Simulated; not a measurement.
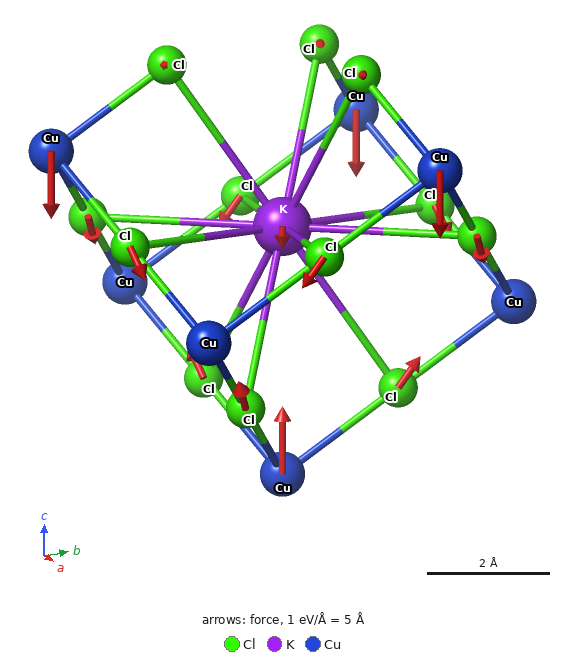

Starting geometry of an interface cell of composition KCuCl₃ with the computed forces as red arrows. The picture is a ball-and-stick view of the atoms within 4.2 Å of the atom that moves most (axes of the cell of the calculation), seen slightly off an axis.

Case: symmetric tilt boundary Sigma 3 (1 1 1), mirror on a plane, shift [0, 0].

The calculation used DFT PBEsol, scalar-relativistic, plane waves, PAW. Settings: plane-wave cutoff 420 eV; k-point mesh 6 × 6 × 2; occupations gaussian; smearing width 0.1 eV; no spin polarisation; cell relaxed at fixed a, b, alpha, beta, gamma; force threshold 0.02 eV/Å; at most 60 steps.

Q: Is this structure relaxed? If not, where do the atoms go?

A: It isn't relaxed: the largest force vector, on Cu atoms, is 0.23 eV/Å. The final displacements follow the starting forces only in part (cosine between the two patterns 0.79). The largest moves relative to the cell, 0.062 Å, are those of K atoms. By element the largest moves are K 0.062 Å, Cu 0.047 Å, Cl 0.035 Å. The drawn cell changes as follows: a = b unchanged at 6.717 Å, c 16.454 → 16.755 Å (+1.8 %); the volume changes by +1.8 %. Among the contacts that change: Cl–K 3.359 → 3.470 Å, Cl–K 3.359 → 3.326 Å, Cl–Cu 2.375 → 2.389 Å. Bond angles that change, for instance: Cl–Cu–Cl 90.0° → 87.3°. The energy falls by 90.1 meV per cell of the calculation in 3 accepted moves (4 points after the start). Largest force component: 0.23 eV/Å at the start, 0.013 eV/Å at the end. Pressure: 0.51 GPa at the start and −0.01 GPa at the end. At 1 point the geometry stayed and the basis and grid were re-selected for the new cell (energy shift of 1.2 meV per cell of the calculation at most each time).

The PBEsol cell relaxation behind this (30 atoms in its input) needed 4.7 min of wall time on 4 threads of Intel Xeon Platinum 8375C (Ice Lake), with a peak memory of 3.1 GiB. Launch command: `dft run input.yaml --threads 4 --pin off --max-ram 9216MiB --backend cpu --events-out ev --progress --plain --runs-dir out`. The host was shared, and the program was a development build.
